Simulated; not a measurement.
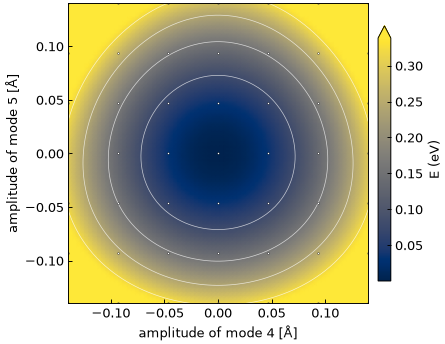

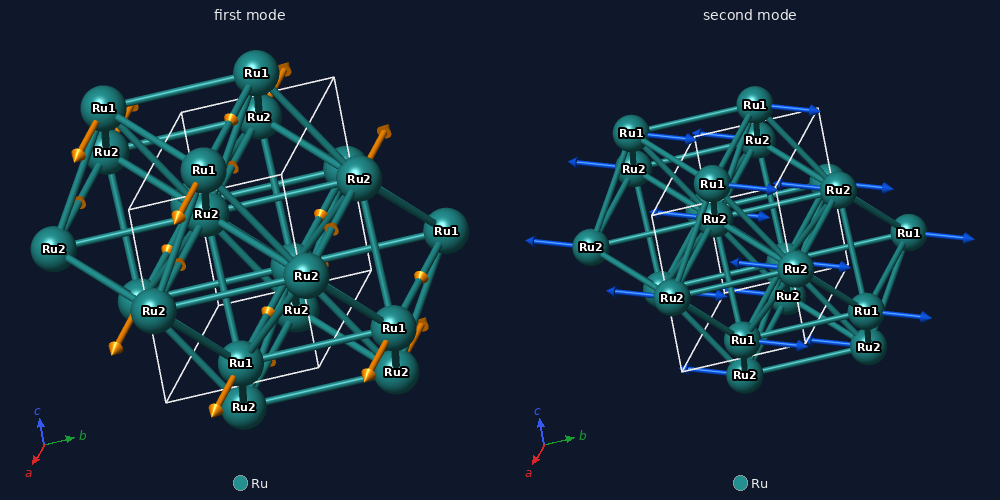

Energy landscape of Ru (P6_3/mmc, No. 194; 2 atoms in the cell). The energy is mapped over two normal modes frozen in (zone-centre modes of the 2-atom cell of this scan). First axis: amplitude of mode 4 (203 cm⁻¹), largest displacement. Second axis: amplitude of mode 5 (203 cm⁻¹), largest displacement. Nothing is relaxed (the cell and all other modes fixed). The grid has 7 × 7 points; 28 points were computed and 21 follow by symmetry. Points are written as (first, second). All energies are given in eV per cell relative to the lowest grid point. These are results of an electronic-structure code, DFT LDA, scalar-relativistic, plane waves, PAW, not measurements. Settings: cutoff 420 eV, k-mesh 21×21×10 in the order of the run's cell vectors, gaussian smearing 0.15 eV, no spin polarisation.

Drawn: a smooth colour map with a few white contour lines, dots at the grid points, one colour for all values above the top of the scale. Between grid points the surface is interpolated. The second picture is the structure at the lowest point

**Describe this landscape.**

The lowest grid point is at (0.000 Å, 0.000 Å). It is the only kind of minimum in the scanned range. The highest grid point, (−0.140 Å, 0.140 Å), lies 0.598 eV above the lowest.

Grid values (eV):

```
second ↓, first →  −0.140  −0.093  −0.047  0.000  0.047  0.093  0.140
            0.140   0.598   0.428   0.319  0.281  0.319  0.428  0.598
            0.093   0.448   0.274   0.166  0.129  0.166  0.274  0.448
            0.047   0.344   0.173   0.068  0.033  0.068  0.173  0.344
            0.000   0.297   0.134   0.034  0.000  0.034  0.134  0.297
           −0.047   0.314   0.160   0.066  0.034  0.066  0.160  0.314
           −0.093   0.396   0.255   0.168  0.138  0.168  0.255  0.396
           −0.140   0.545   0.418   0.339  0.312  0.339  0.418  0.545
```

The whole map (28 points run) took 24 min on 1 thread of Arm Neoverse N1, with other jobs on the host.

PAW datasets: the set soft_1.
